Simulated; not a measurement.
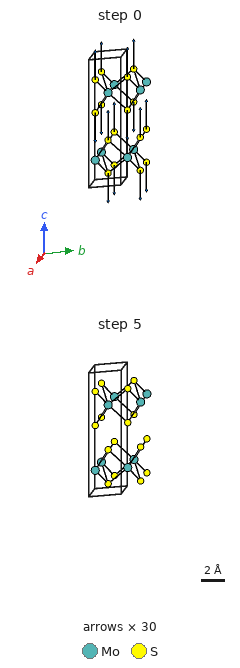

The structure of solid MoS2 (set up in P6_3/mmc) before (top) and after (bottom) a relaxation, at one scale. The blue arrows give the displacements (the part carried along by the change of the cell is left out), magnified 30 times.

A ball-and-stick model of the cell of the calculation, repeated 2 × 2 × 1 with one cell outlined, seen slightly off an axis.

Case: relaxed at 12 GPa.

Level of theory: DFT PBE, scalar-relativistic, plane waves, PAW. Set-up: plane-wave cutoff 420 eV; k-point mesh 12 × 12 × 4; occupations gaussian; smearing width 0.02 eV; target pressure 12 GPa; no spin polarisation; cell and atoms relaxed; force threshold 0.008 eV/Å; at most 50 steps.

Describe what moved and what it gained.

Answer. After 4 accepted moves (5 points after the start) the energy has fallen by 0.115 eV per cell of the calculation. With the target pressure of 12 GPa, the enthalpy E + pV changes by −0.229 eV per cell of the calculation. The largest force component goes from 1.4 to 0.00037 eV/Å. The pressure goes from 19.38 to 11.99 GPa. The SCF was repeated once at an unchanged geometry on a basis and grid sized afresh for the cell, which shifted the energy by 0.2 meV per cell of the calculation at most. The largest moves relative to the cell, 0.094 Å, are those of S atoms. Mo stays in place. The drawn cell changes as follows: a = b 3.068 → 3.093 Å (+0.8 %), c 11.815 → 11.440 Å (−3.2 %); the volume changes by −1.6 %. Among the contacts that change: Mo–S 2.337 → 2.378 Å, Mo–Mo 3.068 → 3.093 Å. The space group stays P6_3/mmc (No. 194).

Limits of the set-up: without a dispersion correction the spacing of layers or molecules that only dispersion holds together is unreliable.

Timing: the run behind this (6 atoms in its input) took 30 s of wall time on one thread of Intel Xeon 6975P-C (Granite Rapids), with a peak memory of 0.5 GiB. Launch command: `dft run input.yaml --threads 1 --pin off --max-ram 2560MiB --backend cpu --events-out ev --progress --plain --runs-dir out`. The host was shared, and the program was a development build.
